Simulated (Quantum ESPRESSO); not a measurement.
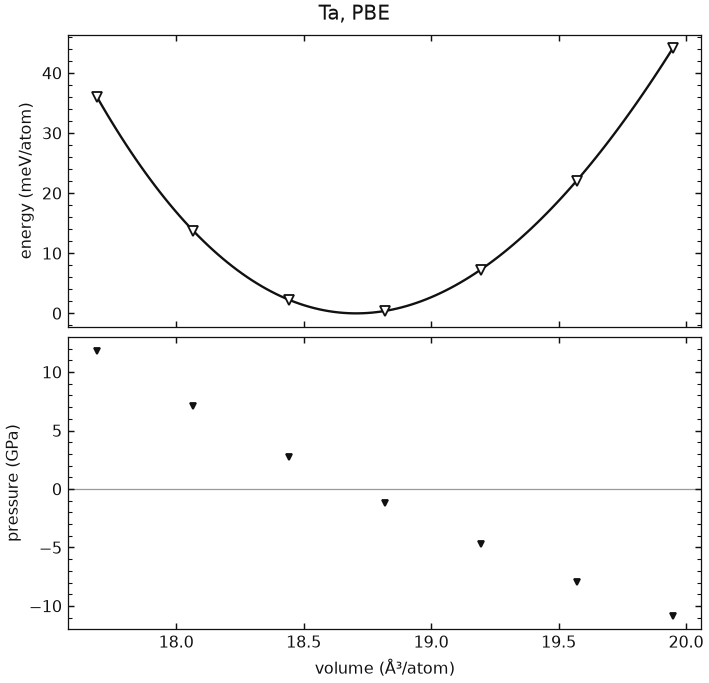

The figure shows the energy and pressure against volume for Ta, space group P6_3/mmc (No. 194).

Cell as given: a = 2.900 Å, b = 2.900 Å, c = 5.166 Å, α = 90.00°, β = 90.00°, γ = 120.00°; 2 atoms.

How it was computed, with Quantum ESPRESSO 7.5: plane-wave DFT, no spin polarisation; energies at scaled volumes of the given cell, shape and fractions fixed, counted from the fit's minimum, third-order Birch-Murnaghan fit. Level: PBE.

- k mesh: 11×11×5
- occupations: Fermi–Dirac
- smearing width: 0.05 eV
- potentials: SSSP 1.3 efficiency PBE
- wave cutoff: 748.3 eV
- density cutoff: 5987 eV

**How stiff is the solid, and where is its volume at rest?**

A third-order Birch–Murnaghan fit gives V0 = 18.71 Å³/atom, B0 = 190 GPa and B′ = 3.9.

**How does the pressure vary with volume?**

It falls from 11.83 GPa at volume 17.69 Å³/atom to −10.83 GPa at 19.95 Å³/atom, and changes sign near 18.71 Å³/atom.

Caveats: the atomic fractions, and in a volume scan the shape, are frozen while scaling, which makes layered, chain and framework solids too stiff.

Cost: the PBE equation of state behind this (2 atoms in its input) took 2.9 min of wall time on one thread of Arm Neoverse V2. Launch command: `OMP_NUM_THREADS=1 pw.x -in pw.in > pw.out`. The host was shared with other jobs, which can slow a run.
